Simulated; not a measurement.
## Geometry relaxation of BaRu2P2 (part 1 of 2)

System: BaRu2P2 (I4/mmm, 5 atoms in the cell).
Method: DFT PBE+D3(BJ), scalar-relativistic, plane waves, PAW, no spin polarisation.

The structure derives from a Materials Project entry. Figures and captions count atoms from 1; the log counts them from 0 in places.

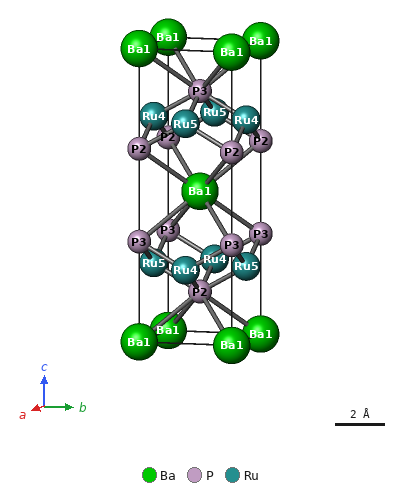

Fig. 1: The structure as given in the input (ball-and-stick view of the cell 2 times as large as that of the calculation, set on its symmetry axes, seen slightly off an axis; atoms are numbered from 1 in the order of the input).

**Summary**

- outcome: converged
- space group (tolerance 0.01 Å): I4/mmm (139)
- electrons treated: 52
- free energy: −19225.2942 eV
- Fermi energy: 13.772 eV
- gap on the k-point mesh: none (metallic)
- pressure: 0.00 GPa
- final volume: 96.45 Å³
- largest force (length of the vector) at the end: under 0.001 eV/Å
- final cell: a = 6.600 Å, b = 6.600 Å, c = 6.600 Å, α = 144.49°, β = 144.49°, γ = 51.09°
- hardware: 2 threads of Arm Neoverse V2, 24 GiB of memory available, shared host
- wall time: 63 s (CPU time 2.1 min)
- peak memory: 0.64 GiB

**Input file**
```yaml
crystal:
  lattice:
    - [-2.018371472, 2.018371472, 6.1546472309]
    - [2.018371472, -2.018371472, 6.1546472309]
    - [2.018371472, 2.018371472, -6.1546472309]
  atoms:
    - { symbol: Ba, position: [0.0, 0.0, 0.0] }
    - { symbol: P, position: [0.65823139, 0.65823139, 0.0] }
    - { symbol: P, position: [0.34176861, 0.34176861, 0.0] }
    - { symbol: Ru, position: [0.75, 0.25, 0.5] }
    - { symbol: Ru, position: [0.25, 0.75, 0.5] }
basis:
  ecutwfc: 420
kpoints:
  mp_grid: { grid: [10, 10, 10] }
hamiltonian:
  xc: pbe
  dispersion: d3bj
scf:
  occupations: { method: gaussian, width: 0.1 }
output:
  forces: true
  stress: true
  eigenvalues: true
  write_density: true
  write_potential: true
  elf: true
  volumetric_format: npy
relax:
  adjacent_minimum: "off"
  f_tol: 0.02
  max_steps: 70
  cell: { stress_tol: 0.1 }
```

Command:
```bash
dft run input.yaml --threads 2 --pin off --max-ram 5120MiB --backend cpu --events-out ev --progress --plain --runs-dir out
```

**What the program printed**
```
Engine: dft, aarch64-unknown-linux-gnu
Pseudopotentials: kind: paw
Pseudopotential: Ba, paw, valence charge 10, recommended cutoff 420 eV (normal), Ba.paw
Pseudopotential: P, paw, valence charge 5, recommended cutoff 420 eV (normal), P.paw
Pseudopotential: Ru, paw, valence charge 16, recommended cutoff 420 eV (normal), Ru.paw
Functional definition: PBE
  parameter kappa = 0.804
  parameter beta = 0.06672455060314922
  exchange = pbe_x(kappa = kappa, mu = beta*pi^2/3)
  correlation = pbe_c(beta = beta)
Crystal: 5 atoms, lattice volume = 100.292 Å³
Basis set: ecut = 420 eV, 1961 PW (Γ), exchange–correlation on 96×96×96 points (8 copies of the dense FFT grid, shifted against one another)
Bands: 32, of which v1, the nominal top of the filled ones, is band 26 counted from 1 (25 counted from 0)
Symmetry: 16 space group operations
Space group: I4/mmm (ITA 139), of the structure as read, at distance tolerance 4.6e-5 Å
k-points: 102 of 1000
Non-local potential: Ba, projectors of the file, l = 0: 3, l = 1: 2, l = 2: 2, l = 3: 2
Non-local potential: P, projectors of the file, l = 0: 2, l = 1: 2, l = 2: 2
Non-local potential: Ru, projectors of the file, l = 0: 3, l = 1: 2, l = 2: 2, l = 3: 1
PAW form: soft (Blöchl's): semilocal exchange-correlation on the pseudo side does not see the compensation charge
PAW one-centre angular grid: Ba, 194 points (default); XC on 64 Gauss nodes
PAW one-centre angular grid: P, 110 points (default); XC on 64 Gauss nodes
PAW one-centre angular grid: Ru, 590 points (default); XC on 64 Gauss nodes
Initial density: superposition of atomic densities (neutral atoms: chi_scale 0, normalization atom), corrected by the library's trained network
Initial wavefunctions: pseudopotential atomic-orbital guess
Functional: x = pbe(κ = 0.804, μ = 0.2195149727645171), c = pbe(β = 0.06672455060314922)
SCF iter   1: F=—  HF=-19225.245212 eV  |F-HF|=—  |Δ(HF+E_count)|=         —  Δρ=2.82e-3  dr2=1.00e-2  ethr=1.77e-3  ⟨swp⟩=7.4  Hψ=15482  notcnv=0
preconditioner: auto → Kerker (q_TF=auto, 2.445 Å⁻¹)  [metal: Δε(μ)=0.010 eV  Ē_g=8.114 eV  σ=0.100 eV  W_gap=0.06  n_scr=32 (ndim 8)  ℏωp=21.6 eV  f_vac=0.000  D(μ)=1.49/eV (n_scr^D=10)]
SCF iter   2: F=—  HF=-19225.244699 eV  |F-HF|=—  |Δ(HF+E_count)|=   5.13e-4  Δρ=1.75e-3  dr2=2.72e-3  ethr=1.93e-5  ⟨swp⟩=2.0  Hψ=6599  notcnv=0
SCF iter   3: F=—  HF=-19225.244664 eV  |F-HF|=—  |Δ(HF+E_count)|=   3.55e-5  Δρ=6.66e-4  dr2=1.05e-3  ethr=5.23e-6  ⟨swp⟩=2.6  Hψ=5693  notcnv=0
SCF iter   4: F=—  HF=-19225.244620 eV  |F-HF|=—  |Δ(HF+E_count)|=   4.34e-5  Δρ=4.10e-4  dr2=3.41e-4  ethr=2.03e-6  ⟨swp⟩=1.0  Hψ=3123  notcnv=0
SCF iter   5: F=—  HF=-19225.244585 eV  |F-HF|=—  |Δ(HF+E_count)|=   3.52e-5  Δρ=9.41e-5  dr2=2.61e-5  ethr=6.56e-7  ⟨swp⟩=2.1  Hψ=3916  notcnv=0
SCF iter   6: F=—  HF=-19225.244679 eV  |F-HF|=—  |Δ(HF+E_count)|=   9.40e-5  Δρ=3.22e-5  dr2=3.46e-6  ethr=5.02e-8  ⟨swp⟩=2.0  Hψ=4665  notcnv=0
SCF iter   7: F=—  HF=-19225.244678 eV  |F-HF|=—  |Δ(HF+E_count)|=   5.56e-7  Δρ=1.37e-5  dr2=5.10e-7  ethr=6.65e-9  ⟨swp⟩=2.1  Hψ=5257  notcnv=0
SCF iter   8: F=-19225.244678 eV  HF=-19225.244678 eV  |F-HF|=5.83e-8  |Δ(HF+E_count)|=   6.10e-8  Δρ=5.70e-6  dr2=7.03e-8  ethr=1.92e-10  ⟨swp⟩=14.7  Hψ=28612  notcnv=0
SCF 1 converged in 8 iterations: F = -19225.244678 eV  dr2 = 7.03e-8
  greatest PAW one-centre occupation: 0.998 electrons in one spin orbital (limit 2), on the Ru atom at site 4 (counted from 0), in its partial waves of l = 0
relax step   1: F+E_penalty+E_count = -19225.24467834 eV  Δ(F+E_penalty+E_count) = +0.000e0 eV  max|allowed force component| = 3.477e-1 eV/Å  Δτ_max = 0.0000 Å  P = -1.977 GPa  Ω = 100.292 Å³  (8 SCF iters, dr2 threshold 1.00e-7 eV, accepted)
Crystal: 5 atoms, lattice volume = 94.688 Å³
Basis set: ecut = 420 eV, 1855 PW (Γ), exchange–correlation on 96×96×96 points (8 copies of the dense FFT grid, shifted against one another)
Initial density: handed on by an earlier stage of this run
Initial wavefunctions: those handed on with the density
iter 1 solved again at ethr=4.44e-4 eV; its pass at ethr=3.10e-3 eV (dr2=2.31e-1 eV) is discarded
SCF iter   1: F=—  HF=-19225.316596 eV  |F-HF|=—  |Δ(HF+E_count)|=         —  Δρ=1.07e-2  dr2=2.33e-1  ethr=4.44e-4  ⟨swp⟩=1.7  Hψ=18669  notcnv=0
preconditioner: auto → Kerker (q_TF=auto, 2.469 Å⁻¹)  [metal: Δε(μ)=0.020 eV  Ē_g=8.180 eV  σ=0.100 eV  W_gap=0.11  n_scr=32 (ndim 8)  ℏωp=22.3 eV  f_vac=0.000  D(μ)=1.42/eV (n_scr^D=2)]
SCF iter   2: F=—  HF=-19225.289749 eV  |F-HF|=—  |Δ(HF+E_count)|=   2.68e-2  Δρ=4.78e-3  dr2=5.72e-2  ethr=4.44e-4  ⟨swp⟩=1.9  Hψ=3617  notcnv=0
SCF iter   3: F=—  HF=-19225.281300 eV  |F-HF|=—  |Δ(HF+E_count)|=   8.45e-3  Δρ=1.06e-3  dr2=3.11e-3  ethr=1.10e-4  ⟨swp⟩=2.0  Hψ=5131  notcnv=0
SCF iter   4: F=—  HF=-19225.280570 eV  |F-HF|=—  |Δ(HF+E_count)|=   7.31e-4  Δρ=2.95e-4  dr2=2.08e-4  ethr=5.99e-6  ⟨swp⟩=2.2  Hψ=5378  notcnv=0
SCF iter   5: F=—  HF=-19225.280619 eV  |F-HF|=—  |Δ(HF+E_count)|=   4.91e-5  Δρ=8.63e-5  dr2=1.26e-5  ethr=4.00e-7  ⟨swp⟩=2.1  Hψ=5463  notcnv=0
SCF iter   6: F=—  HF=-19225.280616 eV  |F-HF|=—  |Δ(HF+E_count)|=   2.50e-6  Δρ=3.36e-5  dr2=1.24e-6  ethr=2.43e-8  ⟨swp⟩=2.1  Hψ=5410  notcnv=0
SCF iter   7: F=-19225.280616 eV  HF=-19225.280616 eV  |F-HF|=9.19e-9  |Δ(HF+E_count)|=   1.10e-9  Δρ=7.12e-6  dr2=7.81e-8  ethr=9.62e-10  ⟨swp⟩=14.4  Hψ=32012  notcnv=0
SCF 2 converged in 7 iterations: F = -19225.280616 eV  dr2 = 7.81e-8
  Residual-converged pass: ⟨swp⟩=1.0  Hψ=3677  notcnv=0  max |occ|·‖R‖ = 7.0e-9 eV (tolerance 1.0e-8 eV)  dr2=7.81e-8  dr2_onsite=3.07e-9  max |Δocc| = 1.6e-10
relax step   2: F+E_penalty+E_count = -19225.28061618 eV  Δ(F+E_penalty+E_count) = -3.594e-2 eV  max|allowed force component| = 2.149e-1 eV/Å  Δτ_max = 0.0808 Å  P = +1.555 GPa  Ω = 94.688 Å³  energy of the carried Pulay correction = +1.183e-3 eV  (7 SCF iters, dr2 threshold 5.00e-7 eV, accepted)
Crystal: 5 atoms, lattice volume = 96.630 Å³
Basis set: ecut = 420 eV, 1887 PW (Γ), exchange–correlation on 96×96×96 points (8 copies of the dense FFT grid, shifted against one another)
iter 1 solved again at ethr=5.65e-5 eV; its pass at ethr=3.10e-3 eV (dr2=2.94e-2 eV) is discarded
SCF iter   1: F=—  HF=-19225.299109 eV  |F-HF|=—  |Δ(HF+E_count)|=         —  Δρ=3.86e-3  dr2=3.04e-2  ethr=5.65e-5  ⟨swp⟩=1.3  Hψ=17499  notcnv=0
preconditioner: auto → Kerker (q_TF=auto, 2.461 Å⁻¹)  [metal: Δε(μ)=0.063 eV  Ē_g=8.163 eV  σ=0.100 eV  W_gap=0.34  n_scr=32 (ndim 8)  ℏωp=22.0 eV  f_vac=0.000  D(μ)=1.40/eV (n_scr^D=2)]
SCF iter   2: F=—  HF=-19225.295610 eV  |F-HF|=—  |Δ(HF+E_count)|=   3.50e-3  Δρ=1.69e-3  dr2=7.41e-3  ethr=5.65e-5  ⟨swp⟩=1.1  Hψ=3279  notcnv=0
SCF iter   3: F=—  HF=-19225.294519 eV  |F-HF|=—  |Δ(HF+E_count)|=   1.09e-3  Δρ=3.75e-4  dr2=4.53e-4  ethr=1.42e-5  ⟨swp⟩=2.2  Hψ=5462  notcnv=0
SCF iter   4: F=—  HF=-19225.294510 eV  |F-HF|=—  |Δ(HF+E_count)|=   9.40e-6  Δρ=1.03e-4  dr2=3.19e-5  ethr=8.72e-7  ⟨swp⟩=2.2  Hψ=5143  notcnv=0
SCF iter   5: F=—  HF=-19225.294502 eV  |F-HF|=—  |Δ(HF+E_count)|=   7.22e-6  Δρ=3.22e-5  dr2=1.60e-6  ethr=6.14e-8  ⟨swp⟩=2.0  Hψ=5517  notcnv=0
SCF iter   6: F=-19225.294502 eV  HF=-19225.294502 eV  |F-HF|=4.38e-8  |Δ(HF+E_count)|=   2.11e-7  Δρ=1.28e-5  dr2=1.99e-7  ethr=9.62e-10  ⟨swp⟩=14.3  Hψ=32285  notcnv=0
SCF 3 converged in 6 iterations: F = -19225.294502 eV  dr2 = 1.99e-7
  Residual-converged pass: ⟨swp⟩=1.1  Hψ=3689  notcnv=0  max |occ|·‖R‖ = 7.1e-9 eV (tolerance 1.0e-8 eV)  dr2=1.99e-7  dr2_onsite=1.28e-8  max |Δocc| = 8.0e-11
relax step   3: F+E_penalty+E_count = -19225.29450216 eV  Δ(F+E_penalty+E_count) = -1.389e-2 eV  max|allowed force component| = 3.195e-2 eV/Å  Δτ_max = 0.0274 Å  P = -0.147 GPa  Ω = 96.630 Å³  energy of the carried Pulay correction = +7.653e-4 eV  (6 SCF iters, dr2 threshold 5.00e-7 eV, accepted)
Crystal: 5 atoms, lattice volume = 96.513 Å³
iter 1 solved again at ethr=1.59e-7 eV; its pass at ethr=3.10e-3 eV (dr2=8.28e-5 eV) is discarded
SCF iter   1: F=—  HF=-19225.294819 eV  |F-HF|=—  |Δ(HF+E_count)|=         —  Δρ=2.61e-4  dr2=8.94e-5  ethr=1.59e-7  ⟨swp⟩=3.0  Hψ=19025  notcnv=0
preconditioner: auto → Kerker (q_TF=auto, 2.461 Å⁻¹)  [metal: Δε(μ)=0.054 eV  Ē_g=8.162 eV  σ=0.100 eV  W_gap=0.30  n_scr=32 (ndim 8)  ℏωp=22.0 eV  f_vac=0.000  D(μ)=1.39/eV (n_scr^D=2)]
SCF iter   2: F=—  HF=-19225.294806 eV  |F-HF|=—  |Δ(HF+E_count)|=   1.26e-5  Δρ=1.37e-4  dr2=2.97e-5  ethr=1.59e-7  ⟨swp⟩=1.0  Hψ=3274  notcnv=0
SCF iter   3: F=—  HF=-19225.294799 eV  |F-HF|=—  |Δ(HF+E_count)|=   6.73e-6  Δρ=3.23e-5  dr2=1.48e-6  ethr=5.71e-8  ⟨swp⟩=2.1  Hψ=5130  notcnv=0
SCF iter   4: F=—  HF=-19225.294799 eV  |F-HF|=—  |Δ(HF+E_count)|=   2.51e-7  Δρ=1.56e-5  dr2=3.43e-7  ethr=2.85e-9  ⟨swp⟩=2.0  Hψ=5770  notcnv=0
iter 5 did not close the SCF: its close was put off for the readings that it lacked (scf_convergence_deferred on its scf_iter line)
SCF iter   5: F=-19225.294799 eV  HF=-19225.294799 eV  |F-HF|=8.78e-8  |Δ(HF+E_count)|=   3.27e-8  Δρ=9.29e-6  dr2=1.07e-7  ethr=6.60e-10  ⟨swp⟩=2.0  Hψ=5741  notcnv=0
SCF iter   6: F=-19225.294799 eV  HF=-19225.294799 eV  |F-HF|=1.01e-8  |Δ(HF+E_count)|=   1.46e-8  Δρ=3.19e-6  dr2=1.29e-8  ethr=2.06e-10  ⟨swp⟩=9.0  Hψ=26710  notcnv=0
SCF 4 converged in 6 iterations: F = -19225.294799 eV  dr2 = 1.29e-8
relax step   4: F+E_penalty+E_count = -19225.29479893 eV  Δ(F+E_penalty+E_count) = -2.968e-4 eV  max|allowed force component| = 1.531e-2 eV/Å  Δτ_max = 0.0000 Å  P = -0.062 GPa  Ω = 96.513 Å³  energy of the carried Pulay correction = +7.904e-4 eV  (6 SCF iters, dr2 threshold 2.82e-7 eV, accepted)
Crystal: 5 atoms, lattice volume = 96.454 Å³
Basis set: ecut = 420 eV, 1879 PW (Γ), exchange–correlation on 96×96×96 points (8 copies of the dense FFT grid, shifted against one another)
iter 1 solved again at ethr=2.70e-8 eV; its pass at ethr=3.10e-3 eV (dr2=1.40e-5 eV) is discarded
SCF iter   1: F=—  HF=-19225.294854 eV  |F-HF|=—  |Δ(HF+E_count)|=         —  Δρ=1.24e-4  dr2=1.67e-5  ethr=2.70e-8  ⟨swp⟩=3.0  Hψ=19227  notcnv=0
preconditioner: auto → Kerker (q_TF=auto, 2.461 Å⁻¹)  [metal: Δε(μ)=0.058 eV  Ē_g=8.165 eV  σ=0.100 eV  W_gap=0.32  n_scr=32 (ndim 8)  ℏωp=22.0 eV  f_vac=0.000  D(μ)=1.40/eV (n_scr^D=2)]
SCF iter   2: F=—  HF=-19225.294853 eV  |F-HF|=—  |Δ(HF+E_count)|=   9.91e-7  Δρ=6.44e-5  dr2=5.66e-6  ethr=2.70e-8  ⟨swp⟩=1.1  Hψ=3324  notcnv=0
SCF iter   3: F=—  HF=-19225.294851 eV  |F-HF|=—  |Δ(HF+E_count)|=   1.28e-6  Δρ=1.49e-5  dr2=3.01e-7  ethr=1.09e-8  ⟨swp⟩=2.1  Hψ=5074  notcnv=0
SCF iter   4: F=—  HF=-19225.294851 eV  |F-HF|=—  |Δ(HF+E_count)|=   4.20e-8  Δρ=7.56e-6  dr2=8.20e-8  ethr=5.80e-10  ⟨swp⟩=2.1  Hψ=5657  notcnv=0
iter 5 did not close the SCF: its close was put off for the readings that it lacked (scf_convergence_deferred on its scf_iter line)
SCF iter   5: F=-19225.294851 eV  HF=-19225.294851 eV  |F-HF|=1.06e-8  |Δ(HF+E_count)|=   1.06e-8  Δρ=3.54e-6  dr2=1.42e-8  ethr=1.58e-10  ⟨swp⟩=2.1  Hψ=5790  notcnv=0
SCF iter   6: F=-19225.294851 eV  HF=-19225.294851 eV  |F-HF|=1.66e-9  |Δ(HF+E_count)|=   1.66e-9  Δρ=1.32e-6  dr2=2.19e-9  ethr=2.72e-11  ⟨swp⟩=8.1  Hψ=24958  notcnv=0
SCF 5 converged in 6 iterations: F = -19225.294851 eV  dr2 = 2.19e-9
relax step   5: F+E_penalty+E_count = -19225.29485134 eV  Δ(F+E_penalty+E_count) = -5.241e-5 eV  max|allowed force component| = 2.248e-4 eV/Å  Δτ_max = 0.0005 Å  P = +0.002 GPa  Ω = 96.454 Å³  energy of the carried Pulay correction = +8.028e-4 eV  (6 SCF iters, dr2 threshold 3.72e-8 eV, accepted)
Basis set: ecut = 420 eV, 1879 PW (Γ), exchange–correlation on 90×90×90 points (8 copies of the dense FFT grid, shifted against one another)
Initial wavefunctions: pseudopotential atomic-orbital guess (no wavefunctions were taken with the density)
iter 1 solved again at ethr=1.73e-6 eV; its pass at ethr=3.10e-3 eV (dr2=9.00e-4 eV) is discarded
SCF iter   1: F=—  HF=-19225.294083 eV  |F-HF|=—  |Δ(HF+E_count)|=         —  Δρ=7.32e-5  dr2=8.55e-7  ethr=1.73e-6  ⟨swp⟩=3.1  Hψ=24345  notcnv=0
eigensolver tolerance schedule: the retry pair's looser diagonalisation over-reported the residual by 1051.75 of it (diagonalisation noise at 1.42 of the residual, at the tolerance the schedule requests for it); recorded, not acted on — ethr = c·dr2/N_el stays at c = 1.0e-1
preconditioner: auto → Kerker (q_TF=auto, 2.461 Å⁻¹)  [metal: Δε(μ)=0.058 eV  Ē_g=8.166 eV  σ=0.100 eV  W_gap=0.32  n_scr=32 (ndim 8)  ℏωp=22.0 eV  f_vac=0.000  D(μ)=1.40/eV (n_scr^D=2)]
SCF iter   2: F=—  HF=-19225.294161 eV  |F-HF|=—  |Δ(HF+E_count)|=   7.78e-5  Δρ=3.79e-5  dr2=1.98e-7  ethr=1.64e-9  ⟨swp⟩=3.0  Hψ=6970  notcnv=0
SCF iter   3: F=—  HF=-19225.294161 eV  |F-HF|=—  |Δ(HF+E_count)|=   2.03e-7  Δρ=3.47e-6  dr2=2.02e-9  ethr=3.81e-10  ⟨swp⟩=2.0  Hψ=5909  notcnv=0
iter 4 did not close the SCF: its close was put off for the readings that it lacked (scf_convergence_deferred on its scf_iter line)
SCF iter   4: F=-19225.294161 eV  HF=-19225.294161 eV  |F-HF|=5.82e-11  |Δ(HF+E_count)|=   2.86e-9  Δρ=4.84e-7  dr2=8.05e-11  ethr=3.88e-12  ⟨swp⟩=2.0  Hψ=5932  notcnv=0
iter 5 did not close the SCF: its close was put off for the readings that it lacked (scf_convergence_deferred on its scf_iter line)
SCF iter   5: F=-19225.294161 eV  HF=-19225.294161 eV  |F-HF|=0.00e0  |Δ(HF+E_count)|=  6.91e-11  Δρ=7.91e-8  dr2=9.06e-12  ethr=1.00e-12  ⟨swp⟩=1.0  Hψ=3264  notcnv=0
SCF iter   6: F=-19225.294161 eV  HF=-19225.294161 eV  |F-HF|=0.00e0  |Δ(HF+E_count)|=    0.00e0  Δρ=2.60e-8  dr2=1.87e-12  ethr=1.00e-12  ⟨swp⟩=8.1  Hψ=19176  notcnv=0
SCF 6 converged in 6 iterations: F = -19225.294161 eV  dr2 = 1.87e-12
relax step   6: F+E_penalty+E_count = -19225.29416147 eV  Δ(F+E_penalty+E_count) = +6.899e-4 eV  max|allowed force component| = 3.194e-4 eV/Å  Δτ_max = 0.0000 Å  P = +0.004 GPa  Ω = 96.454 Å³  stress off target by 7.97e-3 GPa  SCF on the basis re-selected at this cell (its energy is not comparable with the rows above)  (6 SCF iters)
```

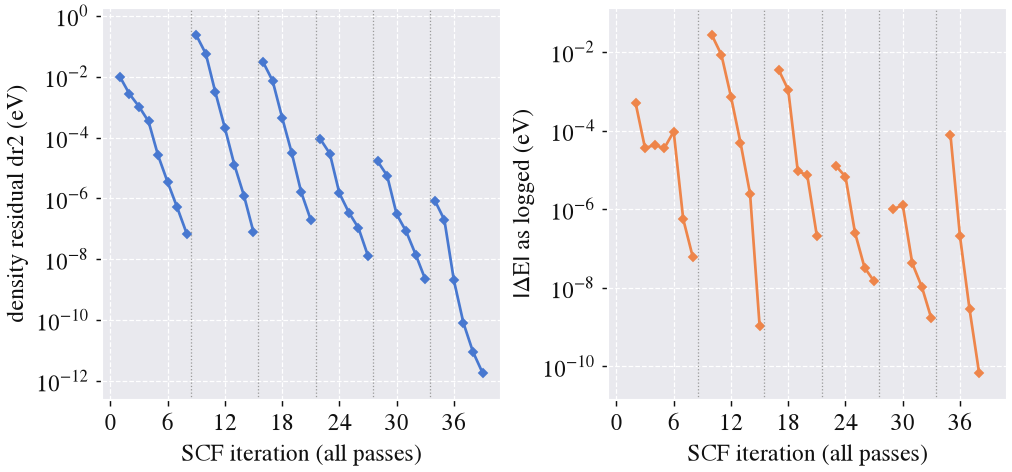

Fig. 2: Convergence of the self-consistent field: density residual dr2 and size of the energy change against the SCF iteration. The dotted lines part the SCF passes of the relaxation: geometry steps, rejected trials and re-solves on a re-selected basis. The 6 passes take 6 to 8 iterations each, 39 in all.
